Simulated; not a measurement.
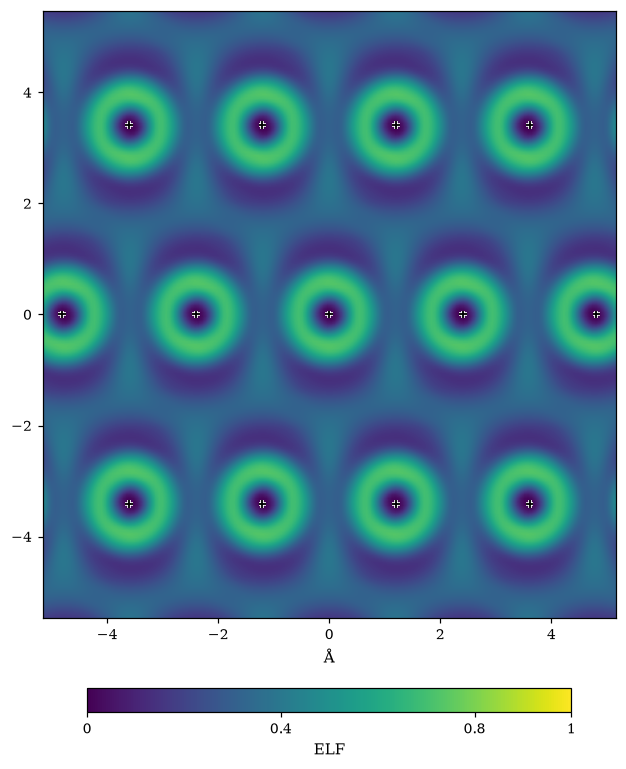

The ELF on a plane through atoms (crosses mark nuclei in the plane).

Theory: DFT PBEsol, scalar-relativistic, plane waves, PAW.

Candidates:
A. Ag, a = 5.07 Å, b = 2.93 Å, c = 4.79 Å, α = 90.00°, β = 90.00°, γ = 90.00°. Space group C2/m; changed on purpose from its base cell (atom 1 (Ag) moved by (+0.225, -0.225) A along y and z); not relaxed (largest force 1.2 eV/Å); computed pressure about −3 GPa in this cell.
B. W, a = 2.41 Å, b = 2.41 Å, c = 10.02 Å, α = 90.00°, β = 90.00°, γ = 120.00°. Space group R-3m; computed pressure about 66 GPa in this cell.
C. Cu, a = 2.89 Å, b = 2.89 Å, c = 2.75 Å, α = 90.00°, β = 90.00°, γ = 90.00°. Space group I4/mmm; a cell that goes back to a database of computed crystals (as listed there, or changed since), not necessarily the ambient phase; computed without spin polarisation.

> Which candidate gave the map?

Candidate B: W on the (101) plane of the conventional cell, which holds W. W–W (2.41 Å): the ELF is about 0.30 at the midpoint.

Timing: 3 timed runs behind this (PBEsol single point) took 14 to 75 s of wall time each, on one thread of Arm Neoverse V1 or Intel Xeon at 2.5 GHz (Skylake/Cascade Lake). The hosts were shared, and the program was a development build.
